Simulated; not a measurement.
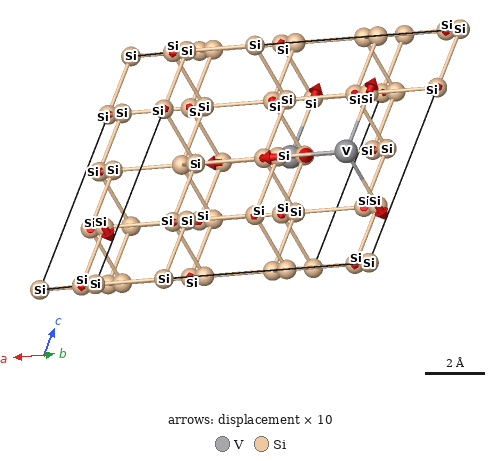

A relaxation of a defect cell of composition VSi₃₁. The starting structure is drawn; red arrows show the displacements, 10 times their true length.

Style: ball-and-stick. Shown: the cell of the calculation, from a free direction.

The calculation used DFT PBE, scalar-relativistic, plane waves, PAW. Settings: plane-wave cutoff 420 eV; k-point mesh 2 × 2 × 2; occupations gaussian; smearing width 0.02 eV; mesh shifted by (0.5, 0.5, 0.5); collinear spin; atoms relaxed in a fixed cell; force threshold 0.03 eV/Å; at most 40 steps.

### Atoms of which element are displaced furthest, and by how much?

Silicon: up to 0.064 Å, against 0.000 Å for vanadium.

### What did the optimiser do to the structure, and how much energy did it gain?

The energy falls by 97.3 meV per cell of the calculation in 2 geometry steps. Largest force component: 0.39 eV/Å at the start, 0.0079 eV/Å at the end. The largest moves, 0.064 Å, are those of Si atoms. V stays in place. The cell stays as it was. Some distances before and after: Si–V 2.369 → 2.433 Å, Si–Si 2.369 → 2.361 Å. The run took 31 s on 8 threads of Arm Neoverse V1 (shared host), peak memory 1.6 GiB.
